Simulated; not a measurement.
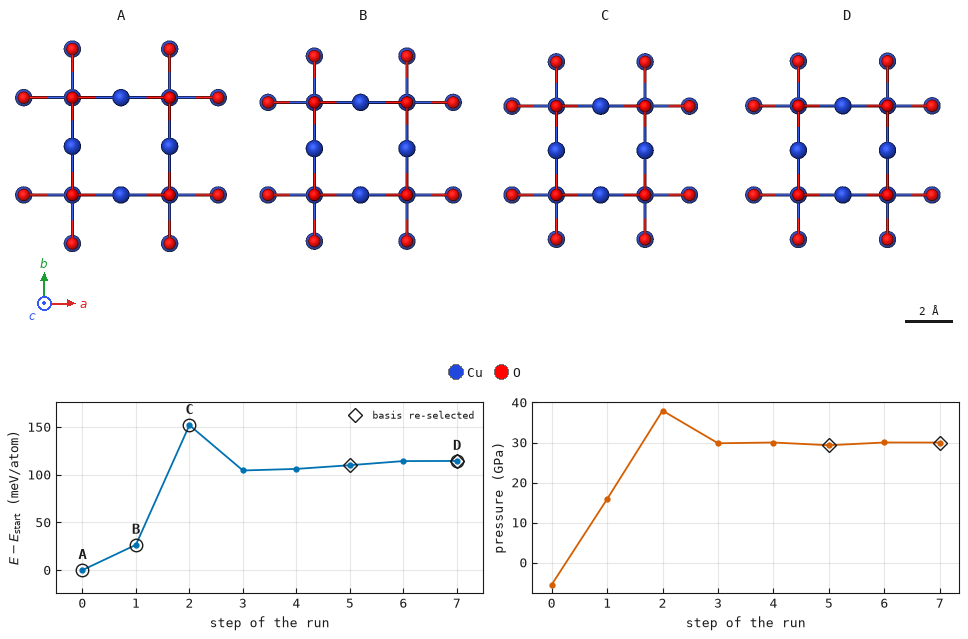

Frames of a relaxation of a crystal of CuO (set up in P4/mmm), marked on the history of the run. A ball-and-stick model of the cell of the calculation, seen along the c axis.

The run lets cell and atoms move.

Level of theory: Kohn-Sham DFT of a periodic cell, PBEsol, built-in PAW.

Input file:
```yaml
crystal:
  lattice:
    - [4.160937, 0.0, 0.0]
    - [0.0, 4.160937, 0.0]
    - [0.0, 0.0, 3.887643]
  atoms:
    - { symbol: Cu, position: [0.5, 0.0, 0.5] }
    - { symbol: Cu, position: [0.0, 0.5, 0.5] }
    - { symbol: Cu, position: [0.0, 0.0, 0.0] }
    - { symbol: O, position: [0.0, 0.0, 0.5] }
    - { symbol: O, position: [0.5, 0.0, 0.0] }
    - { symbol: O, position: [0.0, 0.5, 0.0] }
hamiltonian:
  xc: pbesol
  pseudopotentials: { kind: paw }
kpoints:
  mp_grid: { grid: [7, 7, 7] }
scf:
  occupations: { method: fermi_dirac, width: 0.05 }
output:
  forces: true
  stress: true
  eigenvalues: true
relax:
  f_tol: 0.01
  max_steps: 40
  cell: { stress_tol: 0.05, p_target: 30.0 }
```

Command:
```bash
dft run input.yaml --threads 2 --pin off --max-ram 5632MiB --backend cpu --events-out ev --progress --plain --runs-dir out
```

### What happens along the run?

The atoms keep their places relative to the cell (all moves are under 0.005 Å). The volume changes by −17.5 %, with a = b 4.161 → 3.813 Å (−8.4 %), c 3.888 → 3.818 Å (−1.8 %). Near-neighbour distances that change, for instance: Cu–O 2.080 → 1.907 Å, Cu–O 1.944 → 1.909 Å. The space group stays P4/mmm (No. 123). Over 5 accepted moves (7 points after the start) the energy rises by 114 meV per atom. With the target pressure of 30 GPa, the enthalpy E + pV changes by −253 meV per atom. All forces vanish by symmetry, so only the cell relaxes. Pressure: −5.50 GPa at the start and 29.99 GPa at the end. The SCF was repeated twice at an unchanged geometry on a basis and grid sized afresh for the cell, which shifted the energy by 3.9 meV per atom at most. Cost: 20 s on 2 threads of Intel(R) Xeon(R) 6975P-C (Granite Rapids), on a shared host, peak memory 0.48 GiB. Energy changes below include the shifts from bases selected anew. From step 0 to 1: volume −11.7 %, energy +26.5 meV per atom. From step 1 to 2: volume −8.5 %, energy +125 meV per atom. From step 2 to 7: volume +2.2 %, energy −37.5 meV per atom.

```tsv
step	E − E(0), meV/atom	pressure, GPa	volume, Å³/atom	note
0	0.00	-5.50	11.218	
1	26.51	15.88	9.904	
2	151.91	37.96	9.059	
3	104.42	29.81	9.287	
4	106.07	30.00	9.278	
5	109.96	29.32	9.278	same geometry, new basis
6	114.28	30.01	9.254	
7	114.41	29.99	9.254	same geometry, new basis
```

Limits of the set-up: an element that often carries a moment was run without spin polarisation.
